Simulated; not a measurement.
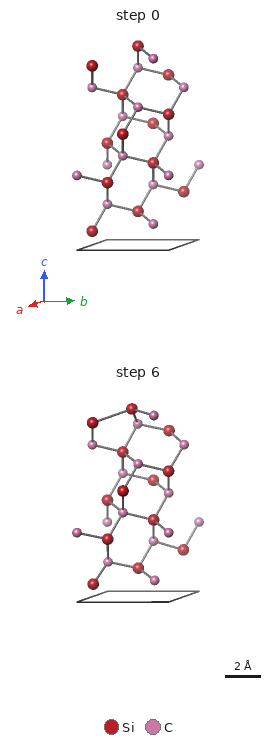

The structure of a slab of composition Si$_{12}$C$_{11}$ (cut from the F-43m phase) before (top) and after (bottom) a relaxation, at one scale.

A ball-and-stick model of the cell of the calculation, outlined in the plane, without the vacuum (origin shifted), seen slightly off an axis.

Case: (2 1 0) slab, atoms relaxed. The slab is the (2 1 0) face of SiC.

Method: DFT r2SCAN, scalar-relativistic, plane waves, PAW. Settings: plane-wave cutoff 500 eV; k-point mesh 7 × 6 × 1; occupations gaussian; smearing width 0.05 eV; no spin polarisation; dipole correction; atoms relaxed in a fixed cell; force threshold 0.02 eV/Å; at most 60 steps.

### What changed between the two?

Over 6 geometry steps the energy falls by 2.184 eV per cell of the calculation. Largest force component: 2.3 eV/Å at the start, 0.0095 eV/Å at the end. The largest moves relative to the structure's centre, 0.53 Å, are those of Si atoms. Largest moves by element: Si 0.53 Å, C 0.13 Å. The lattice vectors keep their values. Among the contacts that change: Si–Si 3.080 → 2.549 Å, Si–Si 3.080 → 2.688 Å, Si–Si 3.080 → 2.773 Å, C–Si 1.886 → 1.778 Å. Among the angles between lasting bonds that change: Si–C–Si 109.5° → 125.9°, Si–C–Si 109.5° → 93.6°, Si–C–Si 109.5° → 94.7°.

Time and hardware: the r2SCAN relaxation behind this (23 atoms in its input) took 6.4 min (wall time) on 2 threads of Intel Xeon 6975P-C (Granite Rapids), with a peak memory of 2.1 GiB. The command was `dft run input.yaml --threads 2 --pin off --max-ram 5120MiB --backend cpu --events-out ev --progress --plain --runs-dir out`. The host was shared, and the program was a development build.
